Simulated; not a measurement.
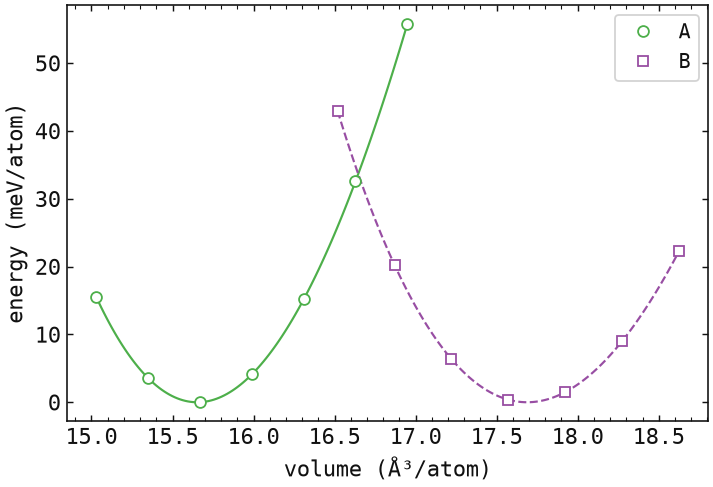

The figure compares two calculations of the energy against volume, each curve from its own zero. The first is for TiMo, space group Cmmm (No. 65).

The cell holds 2 atoms.

Computed with an electronic-structure code: plane-wave DFT, no spin polarisation; energies at scaled volumes of the given cell, shape and fractions fixed, counted from the fit's minimum, third-order Birch-Murnaghan fit. Level: HSE06.

```
       setting        value
        k mesh        6×6×4
   occupations  Fermi–Dirac
smearing width      0.05 eV
    potentials   built-in PAW
   wave cutoff       420 eV
density cutoff      1680 eV
```

In the second, Mo is replaced by Ta on all its sites, which gives TaTi in the same structure.

Which of A and B is the second calculation, and what did the change do?

Answer. B. The equilibrium volume rises from 15.65 to 17.69 Å³/atom (+13 %) and the bulk modulus falls from 188 to 158 GPa (−16 %).

For both, limits of the calculation: coarse k mesh; the atomic fractions, and in a volume scan the shape, are frozen while scaling, which makes layered, chain and framework solids too stiff.

V0 and the bulk modulus come from third-order Birch–Murnaghan fits.

Of two timed runs behind this (HSE06 equation of state; inputs of 2 atoms), the shorter took 2.9 min of wall time and the longer 4.3 min, on 2 threads of AMD EPYC 7R13 (Zen 3). The hosts were shared with other jobs. The program was a development build.
